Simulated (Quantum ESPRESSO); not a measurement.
# Run report: TaF3, band-structure run (part 1 of 2)

System: TaF3 (Pm-3m, 4 atoms in the cell).
Method: Kohn-Sham DFT of a periodic cell, PBEsol, GBRV 1.5 PBEsol, no spin polarisation (Quantum ESPRESSO 7.5).

The structure derives from an entry of the Crystallography Open Database.

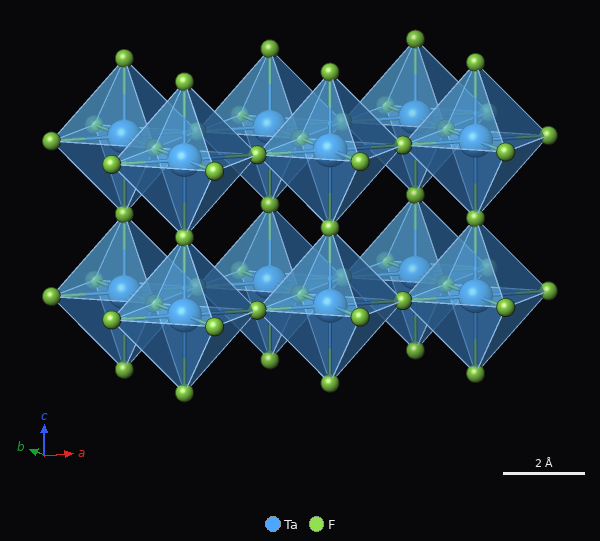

Fig. 1: The input geometry (polyhedral view of the cell of the calculation, repeated 2 × 1 × 1, seen slightly off an axis; polyhedra are completed across the faces of the cell). An atom can appear more than once, as a periodic image.

### Input file
```
&CONTROL
  calculation = 'scf'
  prefix = 'pwscf'
  outdir = './tmp'
  pseudo_dir = './pseudo'
  tprnfor = .true.
  tstress = .true.
  disk_io = 'low'
/
&SYSTEM
  ibrav = 0
  nat = 4
  ntyp = 2
  ecutwfc = 56
  ecutrho = 448
  nbnd = 25
  occupations = 'smearing'
  smearing = 'fd'
  degauss = 0.00367493
/
&ELECTRONS
  conv_thr = 8d-10
  electron_maxstep = 120
  mixing_beta = 0.5
/
ATOMIC_SPECIES
Ta   180.9479 ta_pbesol_v1.uspp.F.UPF
F     18.9984 f_pbesol_v1.4.uspp.F.UPF
CELL_PARAMETERS angstrom
   3.9012000000    0.0000000000    0.0000000000
   0.0000000000    3.9012000000    0.0000000000
   0.0000000000    0.0000000000    3.9012000000
ATOMIC_POSITIONS crystal
Ta     0.0000000000    0.0000000000    0.0000000000
F      0.0000000000    0.0000000000    0.5000000000
F      0.0000000000    0.5000000000    0.0000000000
F      0.5000000000    0.0000000000    0.0000000000
K_POINTS automatic
7 7 7 0 0 0
```

### File bands.in
```
&CONTROL
  calculation = 'bands'
  prefix = 'pwscf'
  outdir = './tmp'
  pseudo_dir = './pseudo'
  disk_io = 'low'
  verbosity = 'high'
/
&SYSTEM
  ibrav = 0
  nat = 4
  ntyp = 2
  ecutwfc = 56
  ecutrho = 448
  nbnd = 25
  occupations = 'smearing'
  smearing = 'fd'
  degauss = 0.00367493
/
&ELECTRONS
  conv_thr = 1d-08
  electron_maxstep = 120
  mixing_beta = 0.5
  diago_full_acc = .true.
  startingwfc = 'random'
/
ATOMIC_SPECIES
Ta   180.9479 ta_pbesol_v1.uspp.F.UPF
F     18.9984 f_pbesol_v1.4.uspp.F.UPF
CELL_PARAMETERS angstrom
   3.9012000000    0.0000000000    0.0000000000
   0.0000000000    3.9012000000    0.0000000000
   0.0000000000    0.0000000000    3.9012000000
ATOMIC_POSITIONS crystal
Ta     0.0000000000    0.0000000000    0.0000000000
F      0.0000000000    0.0000000000    0.5000000000
F      0.0000000000    0.5000000000    0.0000000000
F      0.5000000000    0.0000000000    0.0000000000
K_POINTS crystal
60
 0.0000000000  0.0000000000  0.0000000000 1
 0.0000000000  0.0714285714  0.0000000000 1
 0.0000000000  0.1428571429  0.0000000000 1
 0.0000000000  0.2142857143  0.0000000000 1
 0.0000000000  0.2857142857  0.0000000000 1
 0.0000000000  0.3571428571  0.0000000000 1
 0.0000000000  0.4285714286  0.0000000000 1
 0.0000000000  0.5000000000  0.0000000000 1
 0.0714285714  0.5000000000  0.0000000000 1
 0.1428571429  0.5000000000  0.0000000000 1
 0.2142857143  0.5000000000  0.0000000000 1
 0.2857142857  0.5000000000  0.0000000000 1
 0.3571428571  0.5000000000  0.0000000000 1
 0.4285714286  0.5000000000  0.0000000000 1
 0.5000000000  0.5000000000  0.0000000000 1
 0.4545454545  0.4545454545  0.0000000000 1
 0.4090909091  0.4090909091  0.0000000000 1
 0.3636363636  0.3636363636  0.0000000000 1
 0.3181818182  0.3181818182  0.0000000000 1
 0.2727272727  0.2727272727  0.0000000000 1
 0.2272727273  0.2272727273  0.0000000000 1
 0.1818181818  0.1818181818  0.0000000000 1
 0.1363636364  0.1363636364  0.0000000000 1
 0.0909090909  0.0909090909  0.0000000000 1
 0.0454545455  0.0454545455  0.0000000000 1
 0.0000000000  0.0000000000  0.0000000000 1
 0.0357142857  0.0357142857  0.0357142857 1
 0.0714285714  0.0714285714  0.0714285714 1
 0.1071428571  0.1071428571  0.1071428571 1
 0.1428571429  0.1428571429  0.1428571429 1
 0.1785714286  0.1785714286  0.1785714286 1
 0.2142857143  0.2142857143  0.2142857143 1
 0.2500000000  0.2500000000  0.2500000000 1
 0.2857142857  0.2857142857  0.2857142857 1
 0.3214285714  0.3214285714  0.3214285714 1
 0.3571428571  0.3571428571  0.3571428571 1
 0.3928571429  0.3928571429  0.3928571429 1
 0.4285714286  0.4285714286  0.4285714286 1
 0.4642857143  0.4642857143  0.4642857143 1
 0.5000000000  0.5000000000  0.5000000000 1
 0.4545454545  0.5000000000  0.4545454545 1
 0.4090909091  0.5000000000  0.4090909091 1
 0.3636363636  0.5000000000  0.3636363636 1
 0.3181818182  0.5000000000  0.3181818182 1
 0.2727272727  0.5000000000  0.2727272727 1
 0.2272727273  0.5000000000  0.2272727273 1
 0.1818181818  0.5000000000  0.1818181818 1
 0.1363636364  0.5000000000  0.1363636364 1
 0.0909090909  0.5000000000  0.0909090909 1
 0.0454545455  0.5000000000  0.0454545455 1
 0.0000000000  0.5000000000  0.0000000000 1
 0.5000000000  0.5000000000  0.0000000000 1
 0.5000000000  0.5000000000  0.0625000000 1
 0.5000000000  0.5000000000  0.1250000000 1
 0.5000000000  0.5000000000  0.1875000000 1
 0.5000000000  0.5000000000  0.2500000000 1
 0.5000000000  0.5000000000  0.3125000000 1
 0.5000000000  0.5000000000  0.3750000000 1
 0.5000000000  0.5000000000  0.4375000000 1
 0.5000000000  0.5000000000  0.5000000000 1
```

Run on 2 threads of Arm Neoverse V2, 24 GiB of memory available, shared host.

Command:
```bash
OMP_NUM_THREADS=1 mpirun -n 2 pw.x -nk 2 -in pw.in > pw.out
OMP_NUM_THREADS=1 mpirun -n 2 pw.x -nk 2 -in bands.in > bands.out
```

### What the program printed
```
This program is part of the open-source Quantum ESPRESSO suite
     for quantum simulation of materials; please cite
         "P. Giannozzi et al., J. Phys.:Condens. Matter 21 395502 (2009);
         "P. Giannozzi et al., J. Phys.:Condens. Matter 29 465901 (2017);
         "P. Giannozzi et al., J. Chem. Phys. 152 154105 (2020);
          URL
     in publications or presentations arising from this work. More details at

     Message from routine setup:
     using ibrav=0 with symmetry is DISCOURAGED, use correct ibrav instead

     K-points division:     npool     =       2
     Subspace diagonalization in iterative solution of the eigenvalue problem:
     a serial algorithm will be used

     G-vector sticks info
     --------------------
     sticks:   dense  smooth     PW     G-vecs:    dense   smooth      PW
     Sum        1933     973    293                64085    22743    3695

     Using Slab Decomposition

     bravais-lattice index     =            0
     lattice parameter (alat)  =       7.3722  a.u.
     unit-cell volume          =     400.6741 (a.u.)^3
     number of atoms/cell      =            4
     number of atomic types    =            2
     number of electrons       =        34.00
     number of Kohn-Sham states=           25
     kinetic-energy cutoff     =      56.0000  Ry
     charge density cutoff     =     448.0000  Ry
     scf convergence threshold =      8.0E-10
     mixing beta               =       0.5000
     number of iterations used =            8  plain     mixing
     Exchange-correlation= SLA  PW   PSX  PSC
                           (   1   4  10   8   0   0   0)

     celldm(1)=   7.372200  celldm(2)=   0.000000  celldm(3)=   0.000000
     celldm(4)=   0.000000  celldm(5)=   0.000000  celldm(6)=   0.000000

     crystal axes: (cart. coord. in units of alat)
               a(1) = (   1.000000   0.000000   0.000000 )
               a(2) = (   0.000000   1.000000   0.000000 )
               a(3) = (   0.000000   0.000000   1.000000 )

     reciprocal axes: (cart. coord. in units 2 pi/alat)
               b(1) = (  1.000000  0.000000  0.000000 )
               b(2) = (  0.000000  1.000000  0.000000 )
               b(3) = (  0.000000  0.000000  1.000000 )

     PseudoPot. # 1 for Ta read from file:
     ta_pbesol_v1.uspp.F.UPF
     Pseudo is Ultrasoft + core correction, Zval = 13.0
     Generated by new atomic code, or converted to UPF format
     Using radial grid of  921 points,  7 beta functions with:
                l(1) =   0
                l(2) =   0
                l(3) =   1
                l(4) =   1
                l(5) =   2
                l(6) =   2
                l(7) =   3
     Q(r) pseudized with  6 coefficients,  rinner =    1.300   1.300   1.300
                                                       1.300   1.300   1.300
                                                       1.300

     PseudoPot. # 2 for F  read from file:
     f_pbesol_v1.4.uspp.F.UPF
     Pseudo is Ultrasoft, Zval =  7.0
     Generated by new atomic code, or converted to UPF format
     Using radial grid of  799 points,  4 beta functions with:
                l(1) =   0
                l(2) =   0
                l(3) =   1
                l(4) =   1
     Q(r) pseudized with  8 coefficients,  rinner =    0.950   0.950   0.950

     atomic species   valence    mass     pseudopotential
     Ta               13.00   180.94790     Ta( 1.00)
     F                 7.00    18.99840     F ( 1.00)

     48 Sym. Ops., with inversion, found

   Cartesian axes

     site n.     atom                  positions (alat units)
         1        Ta     tau(   1) = (   0.0000000   0.0000000   0.0000000  )
         2        F      tau(   2) = (   0.0000000   0.0000000   0.5000000  )
         3        F      tau(   3) = (   0.0000000   0.5000000   0.0000000  )
         4        F      tau(   4) = (   0.5000000   0.0000000   0.0000000  )

     number of k points=    20  Fermi-Dirac smearing, width (Ry)=  0.0037
                       cart. coord. in units 2pi/alat
        k(    1) = (   0.0000000   0.0000000   0.0000000), wk =   0.0058309
        k(    2) = (   0.0000000   0.0000000   0.1428571), wk =   0.0349854
        k(    3) = (   0.0000000   0.0000000   0.2857143), wk =   0.0349854
        k(    4) = (   0.0000000   0.0000000   0.4285714), wk =   0.0349854
        k(    5) = (   0.0000000   0.1428571   0.1428571), wk =   0.0699708
        k(    6) = (   0.0000000   0.1428571   0.2857143), wk =   0.1399417
        k(    7) = (   0.0000000   0.1428571   0.4285714), wk =   0.1399417
        k(    8) = (   0.0000000   0.2857143   0.2857143), wk =   0.0699708
        k(    9) = (   0.0000000   0.2857143   0.4285714), wk =   0.1399417
        k(   10) = (   0.0000000   0.4285714   0.4285714), wk =   0.0699708
        k(   11) = (   0.1428571   0.1428571   0.1428571), wk =   0.0466472
        k(   12) = (   0.1428571   0.1428571   0.2857143), wk =   0.1399417
        k(   13) = (   0.1428571   0.1428571   0.4285714), wk =   0.1399417
        k(   14) = (   0.1428571   0.2857143   0.2857143), wk =   0.1399417
        k(   15) = (   0.1428571   0.2857143   0.4285714), wk =   0.2798834
        k(   16) = (   0.1428571   0.4285714   0.4285714), wk =   0.1399417
        k(   17) = (   0.2857143   0.2857143   0.2857143), wk =   0.0466472
        k(   18) = (   0.2857143   0.2857143   0.4285714), wk =   0.1399417
        k(   19) = (   0.2857143   0.4285714   0.4285714), wk =   0.1399417
        k(   20) = (   0.4285714   0.4285714   0.4285714), wk =   0.0466472

     Dense  grid:    64085 G-vectors     FFT dimensions: (  50,  50,  50)

     Smooth grid:    22743 G-vectors     FFT dimensions: (  36,  36,  36)

     Initial potential from superposition of free atoms

     starting charge      33.9990, renormalised to      34.0000

     negative rho (up, down):  9.487E-02 0.000E+00
     Starting wfcs are   25 randomized atomic wfcs

     Self-consistent Calculation

     iteration #  1     ecut=    56.00 Ry     beta= 0.50
     Davidson diagonalization with overlap
     ethr =  1.00E-02,  avg # of iterations =  4.7

     Threshold (ethr) on eigenvalues was too large:
     Diagonalizing with lowered threshold

     Davidson diagonalization with overlap
     ethr =  9.21E-04,  avg # of iterations =  1.0

     negative rho (up, down):  9.692E-02 0.000E+00

     total energy              =    -287.38597306 Ry
     estimated scf accuracy    <       0.31346527 Ry

     iteration #  2     ecut=    56.00 Ry     beta= 0.50
     Davidson diagonalization with overlap
     ethr =  9.22E-04,  avg # of iterations =  2.0

     negative rho (up, down):  9.767E-02 0.000E+00

     total energy              =    -287.46806494 Ry
     estimated scf accuracy    <       0.06803990 Ry

     iteration #  3     ecut=    56.00 Ry     beta= 0.50
     Davidson diagonalization with overlap
     ethr =  2.00E-04,  avg # of iterations =  2.1

     negative rho (up, down):  9.835E-02 0.000E+00

     total energy              =    -287.48116958 Ry
     estimated scf accuracy    <       0.00277827 Ry

     iteration #  4     ecut=    56.00 Ry     beta= 0.50
     Davidson diagonalization with overlap
     ethr =  8.17E-06,  avg # of iterations =  4.5

     negative rho (up, down):  9.867E-02 0.000E+00

     total energy              =    -287.48135183 Ry
     estimated scf accuracy    <       0.00024888 Ry

     iteration #  5     ecut=    56.00 Ry     beta= 0.50
     Davidson diagonalization with overlap
     ethr =  7.32E-07,  avg # of iterations =  2.9

     negative rho (up, down):  9.867E-02 0.000E+00

     total energy              =    -287.48136419 Ry
     estimated scf accuracy    <       0.00000271 Ry
```

The PBEsol band structure behind this (4 atoms in its input) took 40 s on 2 MPI ranks of Arm Neoverse V2. The machine was shared with other jobs.
